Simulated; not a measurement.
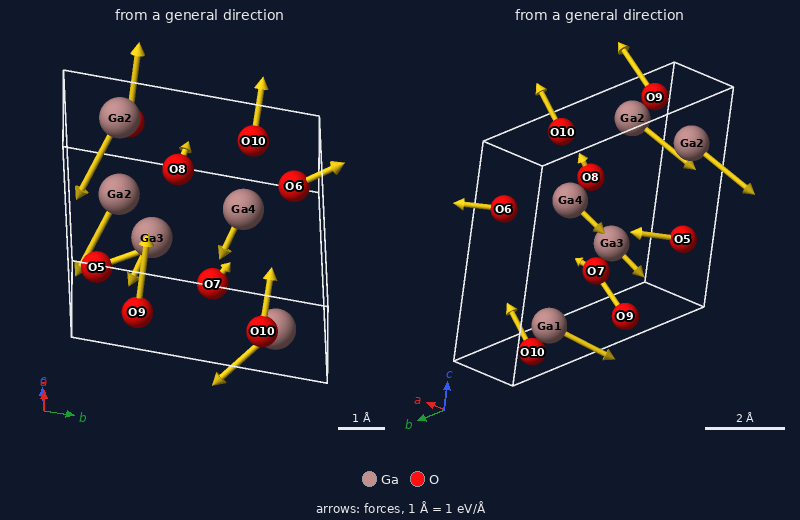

An orthographic spheres-only view of the structure, from two general directions. The cell (the run's own, in a reduced setting) is outlined; an atom on or near a face, edge or corner is repeated at each equivalent position. The arrows are the computed forces on the atoms.

System: Ga₂O₃. Setup: DFT r2SCAN, scalar-relativistic, plane waves, PAW; E_cut = 500 eV, k-points about 0.28 Å⁻¹ apart, Gaussian smearing of 0.05 eV, no spin polarisation.

Are the forces small enough to call this converged?

No. The atoms still feel forces of up to about 1.7 eV/Å, far above a usual threshold of 0.01 to 0.03 eV/Å.

Its origin is a measured structure from the Crystallography Open Database. The cell was then strained or its atoms displaced on purpose. A calculation with the program used it as input.

Time and hardware: the r2SCAN single point behind this (10 atoms in its input) needed 35 s of wall time on 2 threads of Intel Xeon 6975P-C (Granite Rapids), with a peak memory of 1 GiB. The host was shared with other jobs. The program was a development build.
